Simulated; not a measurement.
Given this structure:

```
CELL_PARAMETERS angstrom
3.63000 0.06352 0.00000
-1.75999 3.11191 0.00000
0.00000 0.00000 5.85000
ATOMIC_POSITIONS crystal
Zr 0.00000 0.00000 0.00000
S 0.33333 0.66667 0.24920
S 0.66667 0.33333 0.75080
```

> Characterise the structure given above.

Chemical formula ZrS₂. Strictly the space group is P-1 (No. 2, within 0.01 Å). It is a distorted form of a primitive hexagonal structure, space group P-3m1 (No. 164) within 0.25 Å: cadmium iodide (CdI₂, 1T) type. It has 3 atoms to the cell (1 Zr, 2 S). Each Zr has six S in an octahedral arrangement at 2.53 to 2.58 Å. The coordination shell of S holds three Zr in a trigonal pyramidal arrangement at 2.53 to 2.58 Å. Some metal-metal contacts may not be counted. The contacts within bonding distance build ZrS2 layers parallel to (001).

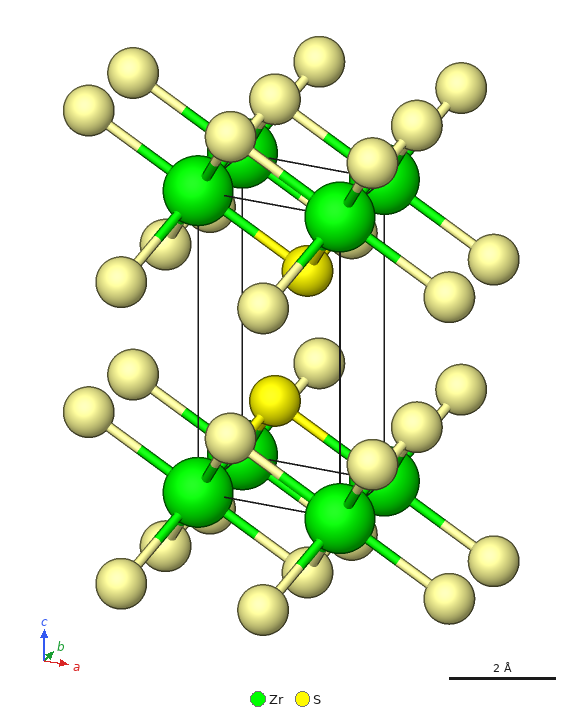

The image is a ball-and-stick drawing of a crystal, viewed slightly off an axis. One unit cell is framed, with atoms on its boundary repeated. The bonded neighbours beyond the faces are included, in fainter colours.

The cell started as a structure as deposited in the Crystallography Open Database. The cell was then strained or its atoms displaced on purpose. It went into a calculation with the program.

Run time: the PBEsol single point behind this (3 atoms in its input) took 20 s of wall time on one thread of Arm Neoverse V2, with a peak memory of 0.62 GiB. Launch command: `dft run input.yaml --threads 1 --pin off --max-ram 2560MiB --backend cpu --events-out ev --progress --plain --runs-dir out`. The host was shared, and the program was a development build.
